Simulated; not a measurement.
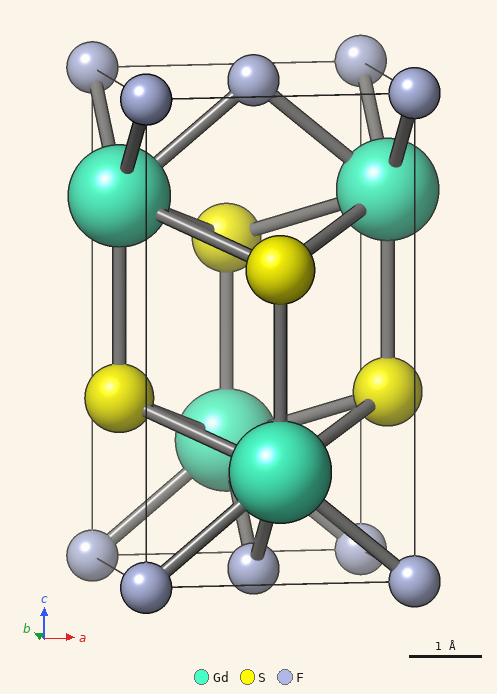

This ball-and-stick model is shown slightly off an axis. The wireframe shows the conventional unit cell. Cell: a = 3.85 Å, b = 3.85 Å, c = 6.92 Å, α = 90.00°, β = 90.00°, γ = 90.00°.

The cell started as a structure as deposited in the Crystallography Open Database. Earlier steps of the study may have refined or changed the cell and positions. It went into a calculation with the program.

Describe the arrangement of the atoms.

Formula: GdSF. It is primitive tetragonal, space group P4/nmm (No. 129). This arrangement goes by the name PbFCl type. There are 6 atoms in the cell: 2 Gd, 2 S, 2 F. Gd is linked to five S and four F (about 2.9 Å to S, 2.5 Å to F). The S atoms are each bonded to five Gd at about 2.9 Å. Each F is bonded to four Gd in a distorted tetrahedral arrangement at about 2.5 Å. The bonds build a three-dimensional framework.

Electronic-structure method: DFT PBEsol, scalar-relativistic, plane waves, PAW. Parameters: a cutoff energy of 420 eV, k-points on an 8×8×4 grid, Gaussian smearing of 0.05 eV, collinear spins.

Which atoms carry magnetic moments in this run, and how do they order?

The state reached is ferromagnetic. Sizes: Gd 6.9 μB; net moment 14.0 μB in the run's cell of 6 atoms.

Is it conducting or gapped at this level?

A semiconductor at this level, with a gap of 1.02 eV on the k-mesh.

Has the structure come to rest?

No. The largest force is 0.13 eV/Å, on Gd. The pressure is -4.7 GPa, so the cell would contract.

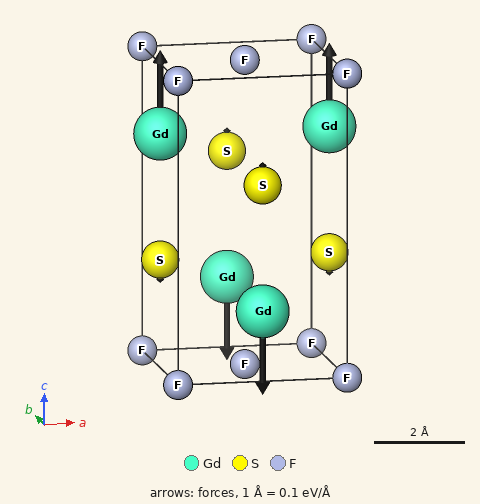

The forces as arrows. The run's cell of 6 atoms is drawn.

The PBEsol single point behind this (6 atoms in its input) took 7.3 s of wall time on 4 threads of Arm Neoverse V2, with a peak memory of 0.63 GiB. Launch command: `dft run input.yaml --threads 4 --pin off --max-ram 8192MiB --backend cpu --events-out ev --progress --plain --runs-dir out`. The host was shared, so the time is rough. The program was a development build.
